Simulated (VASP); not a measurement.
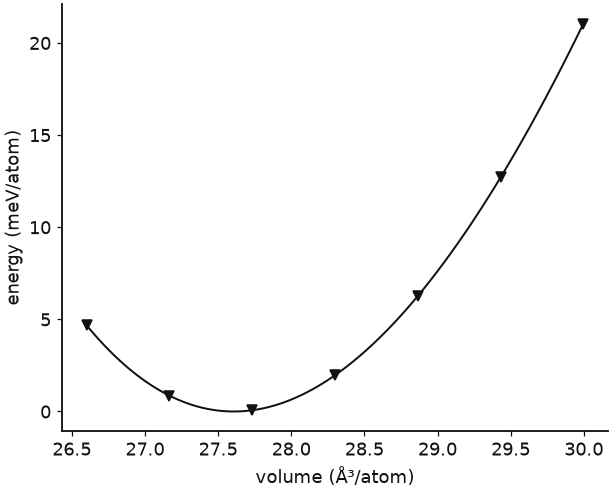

Plotted: energy against volume for SrCl₂, space group Fm-3m (No. 225).

Starting cell:
```cif
data_structure
_symmetry_space_group_name_H-M 'P 1'
_symmetry_Int_Tables_number 1
_cell_length_a 4.9333
_cell_length_b 4.9333
_cell_length_c 4.9333
_cell_angle_alpha 60.000
_cell_angle_beta 60.000
_cell_angle_gamma 60.000
_cell_volume 84.90
loop_
_atom_site_label
_atom_site_type_symbol
_atom_site_fract_x
_atom_site_fract_y
_atom_site_fract_z
_atom_site_occupancy
Sr1 Sr 0.00000 0.00000 0.00000 1
Cl1 Cl 0.75000 0.75000 0.75000 1
Cl2 Cl 0.25000 0.25000 0.25000 1
```

Method: plane-wave DFT, no spin polarisation; energies at scaled volumes of the given cell, shape and fractions fixed, counted from the fit's minimum, third-order Birch-Murnaghan fit (VASP 6.6.1). Level: PBEsol.

| setting | value |
| --- | --- |
| k mesh | 7×7×7 |
| occupations | Fermi–Dirac |
| smearing width | 0.05 eV |
| potentials | VASP PAW PBE potentials, recommended |
| wave cutoff | 520 eV |

From this curve and the settings, what does the calculation give for the pressure at the same points?

The pressure falls from 1.48 GPa at volume 26.60 Å³/atom to −2.66 GPa at 30.00 Å³/atom, and changes sign near 27.58 Å³/atom.

```csv
volume (Å³/atom),pressure (GPa)
26.60,1.48
27.17,0.58
27.73,-0.22
28.30,-0.94
28.86,-1.57
29.43,-2.14
30.00,-2.66
```

Wall time of the runs with 3 atoms in the input: PBEsol equation of state (7 runs), 19 s to 3 min each; PBEsol single point, 30 s. They ran on one MPI rank of Intel Xeon Platinum 8488C (Sapphire Rapids). Launch command: `mpirun -np 1 vasp_std > vasp.out`. Each time covers all that its run computed. The hosts were shared, so the times are rough.
